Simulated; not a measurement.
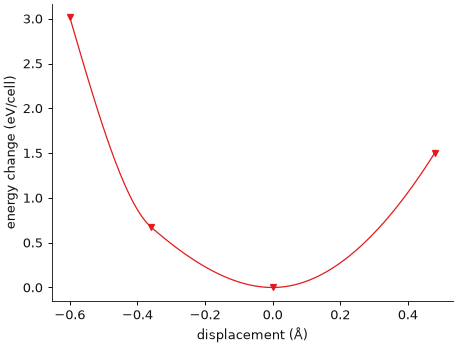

The picture above shows the energy change against displacement for NiO, space group Fm-3m (No. 225).

Structure:
```yaml
crystal:
  lattice:
    - [4.26743, 0.00000, 0.00000]
    - [0.00000, -4.26743, 0.00000]
    - [0.00000, 0.00000, -4.26743]
  atoms:
    - { symbol: Ni, position: [0.00000, 0.00000, 0.00000] }
    - { symbol: Ni, position: [0.50000, 0.50000, 0.00000] }
    - { symbol: Ni, position: [0.50000, 0.00000, 0.50000] }
    - { symbol: Ni, position: [0.00000, 0.50000, 0.50000] }
    - { symbol: O, position: [0.50000, 0.00000, 0.00000] }
    - { symbol: O, position: [0.00000, 0.50000, 0.00000] }
    - { symbol: O, position: [0.00000, 0.00000, 0.50000] }
    - { symbol: O, position: [0.50000, 0.50000, 0.50000] }
```

Method: one atom of a crystal moved along a line, all else fixed, by plane-wave density functional theory with PAW datasets, free energies less that of the undisturbed cell; scalar-relativistic. Level: PBE+U, collinear spin.

wave cutoff 420 eV; k mesh 6×6×6; occupations Gaussian; smearing width 0.05 eV; k shift (0, 0, 0) (mesh steps); start relaxed; moved atom 5; direction (1, 0, 0) (Cartesian unit vector).

Question: Is the given structure stable along this path?

Answer: Yes: the energy rises on both sides of the starting structure, which is therefore a minimum along this path.

Note: state may not be the lowest.

Run times: 4 of the runs behind this (PBE+U single point; inputs of 8 atoms) took 32 s to 3 min of wall time each, on one thread of AMD EPYC 7R43 (Zen 3). Launch command: `dft run input.yaml --threads 1 --pin off --max-ram 2560MiB --backend cpu --events-out ev --progress --plain --runs-dir out`. The hosts were shared, and the program was a development build.
